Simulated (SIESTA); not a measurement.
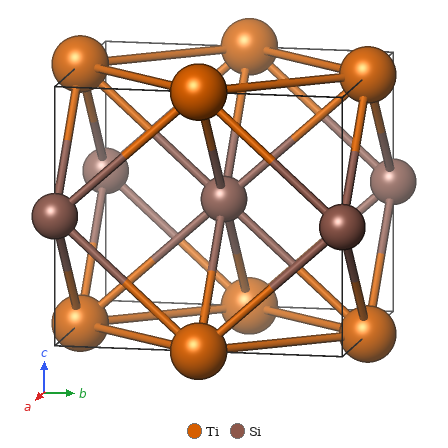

System: TiSi, space group Cmmm (No. 65). The picture shows the conventional cell.

The given structure:
```
Ti Si
1.0
     1.81618   -2.11762    0.00000
     1.81618    2.11762    0.00000
     0.00000    0.00000    3.80393
Ti Si
1 1
Cartesian
  1.8162 0.0000 0.0000
  0.0000 0.0000 1.9020
```

Calculation (SIESTA 5.4.2): DFT in numerical atomic orbitals with pseudopotentials, no spin polarisation; energies at scaled volumes of the given cell, shape and fractions fixed, counted from the fit's minimum, third-order Birch-Murnaghan fit. Level: LDA.

k mesh 10×10×7; occupations Fermi–Dirac; smearing width 0.05 eV; potentials PseudoDojo 0.4 standard, converted to PSML, two zetas on semicore shells; program settings basis DZP, mesh cutoff 800 Ry.

Describe the result: the energy and pressure against volume. The volume takes the values 13.75, 14.04, 14.34, 14.63, 14.92, 15.22, 15.51 Å³/atom.

A third-order Birch–Murnaghan fit gives V0 = 13.86 Å³/atom, B0 = 153 GPa and B′ = 4.0. The energy rises from 0.41 meV/atom at volume 13.75 Å³/atom to 77.61 meV/atom at 15.51 Å³/atom. The pressure falls from 1.20 GPa at volume 13.75 Å³/atom to −13.74 GPa at 15.51 Å³/atom, and changes sign near 13.86 Å³/atom.

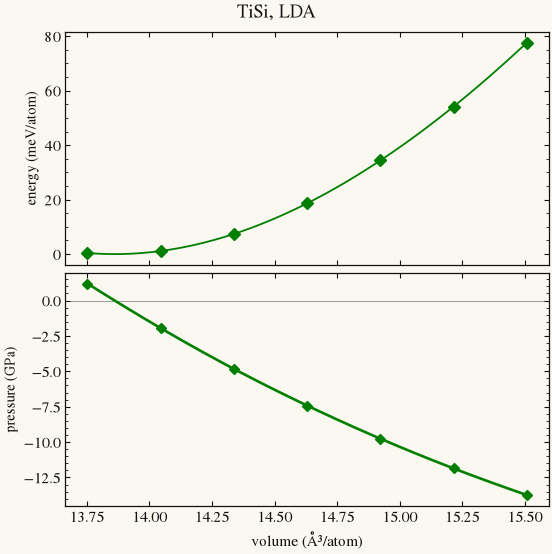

Keep in mind: mulliken charges mean little with such far-reaching orbitals; the atomic fractions, and in a volume scan the shape, are frozen while scaling, which makes layered, chain and framework solids too stiff.

A run of the LDA equation of state behind this (2 atoms in its input) took 15 min of wall time on one thread of Intel Xeon Platinum 8259CL (Skylake/Cascade Lake). The host was shared with other jobs.
